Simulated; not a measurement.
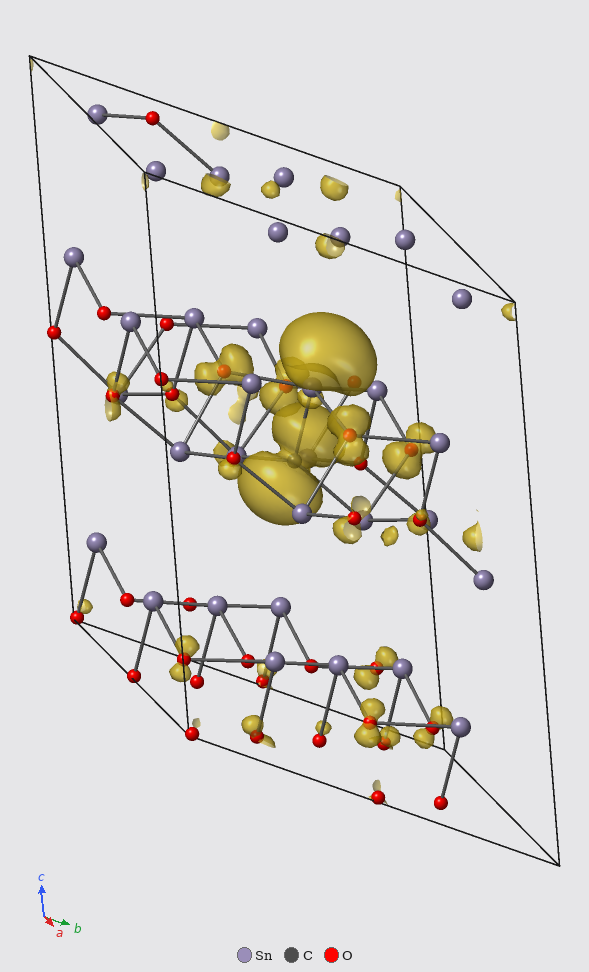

Figure. C on an oxygen site in SnO (64-site supercell, relaxed). Density of the Kohn–Sham states between +0.18 and +0.24 eV from the Fermi level (set midway between the highest filled and lowest empty level), scaled to one electron: yellow surface at 0.01 1/Å³, in the supercell (defect at the centre) seen slightly off an axis.

Host space group Pmn2_1; k mesh 1×1×1 (Γ alone, too coarse to place levels well against the band edges), Gaussian smearing of 0.05 eV; spin-polarised. The host cell comes from a database of computed structures, not from a measurement. The defect started at one place with small seeded moments; other sites and spin states weren't tried.

Level of theory: DFT PBE, scalar-relativistic, plane waves, PAW.

In a PAW calculation such maps are meaningful between the atoms, not at the nuclei.

### Is this a localised defect state, and where does it sit?

The summed density of these states is localised: about 60 % of it stands above the even share that like atoms far from the site hold, and about 50 % lies on the four atoms within 2.2 Å of the site, out of 64. The largest shares are on the C atom at the site (25 %), one Sn atom 2.1 Å from the site (15 %) and one Sn atom 2.2 Å from the site (under 10 %).
- Shares are sums over atomic cells sized by the Bader volumes.
- Projected on a minimal set of atomic orbitals, a measure other than the cells, its character is Sn 5p (25 %), C 2p (25 %) and O 2p (25 %).
- The window holds 2 spin-orbitals, empty.
- The perfect supercell's gap on this k mesh is 1.9 eV (semilocal functionals narrow gaps, and a coarse mesh can miss the band edges).

Run times: 24 s (state densities), 5.5 s (perfect supercell) and 93 s (neutral defect), on 8 threads of AMD EPYC 7R13 Processor (Zen 3), with other jobs on the host.
